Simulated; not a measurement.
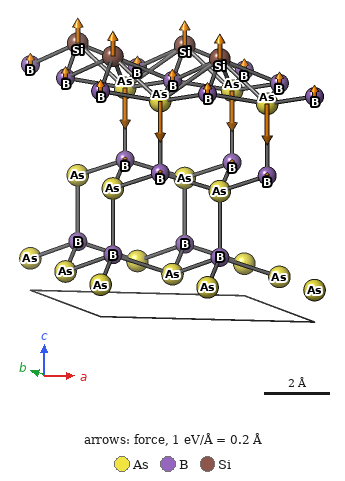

Starting geometry of a slab of composition SiB3As3 (cut from the F-43m phase) with the computed forces as orange arrows. A ball-and-stick model of the 2 × 2 repeat of the cell, outlined in the plane, without the vacuum, seen slightly off an axis.

Case: Si put at a hollow As-As-As site. The slab is the (1 1 1) face of BAs with Si on it. 3 atoms are held fixed.

The calculation used an electronic-structure code, DFT r2SCAN, scalar-relativistic, plane waves, PAW.

The input:
```yaml
crystal:
  lattice:
    - [3.3826817421, 0.0, 0.0]
    - [-1.691340871, 2.9294883216, 0.0]
    - [0.0, 0.0, 25.2143831728]
  atoms:
    - { symbol: As, position: [0.0, 0.0, 0.3371091786] }
    - { symbol: B, position: [0.3333333333, 0.6666666667, 0.364493827] }
    - { symbol: As, position: [0.3333333333, 0.6666666667, 0.4466477724] }
    - { symbol: B, position: [0.6666666667, 0.3333333333, 0.4723109846] }
    - { symbol: As, position: [0.6666666667, 0.3333333333, 0.5616596077] }
    - { symbol: B, position: [0.0, 0.0, 0.5772611884] }
    - { symbol: Si, position: [0.3333333333, 0.6666666667, 0.6105755072], spin: 2.0 }
basis:
  ecutwfc: 500
kpoints:
  mp_grid: { grid: [9, 9, 1] }
hamiltonian:
  xc: r2scan
scf:
  occupations: { method: gaussian, width: 0.05 }
output:
  forces: true
  eigenvalues: true
  populations: true
  write_density: true
  write_potential: true
  elf: true
  volumetric_format: npy
magnetization:
  spin_polarized: true
relax:
  adjacent_minimum: "off"
  f_tol: 0.03
  max_steps: 70
  constraints: [{ sites: [0, 1, 2] }]
efield:
  axis: 3
  dipole_correction: true
  ramp_width: 0.04
```

Launched with:
```bash
dft run input.yaml --threads 2 --pin off --max-ram 5120MiB --backend cpu --events-out ev --progress --plain --runs-dir out
```

> Is this structure relaxed? If not, where do the atoms go?

It isn't relaxed: the largest force vector, on As5, is 6.58 eV/Å. The final displacements follow the starting forces only in part (cosine between the two patterns 0.66). Si7 moves most: 0.96 Å along the normal (+c). By element the largest moves are Si 0.96 Å, B 0.43 Å, As 0.13 Å. The cell stays as it was. Some distances before and after: As5–Si7 2.310 → 3.033 Å, B6–Si7 2.126 → 2.383 Å, As5–B6 1.992 → 2.174 Å, B4–As5 2.253 → 2.101 Å. Near contacts open, among them: As5–Si7 (2.31 → 3.03 Å). Among the angles between lasting bonds that change: As5–B6–Si7 68.1° → 83.3°, B6–Si7–B6 105.4° → 90.4°, Si7–B6–Si7 105.4° → 90.4°. After 8 geometry steps the energy has fallen by 2.687 eV per cell of the calculation. The largest force component left free by the constraints goes from 6.6 to 0.006 eV/Å. The program noted that the starting moments weren't kept.

Limits of the set-up: the periodic images lie only 3.4 Å apart, so the values are limited by the cell's size.

Time and hardware: the r2SCAN relaxation behind this (7 atoms in its input) took 4.9 min on 2 threads of Intel Xeon Platinum 8488C (Sapphire Rapids), with a peak memory of 1.2 GiB. The host was shared, so the time is rough. The program was a development build.
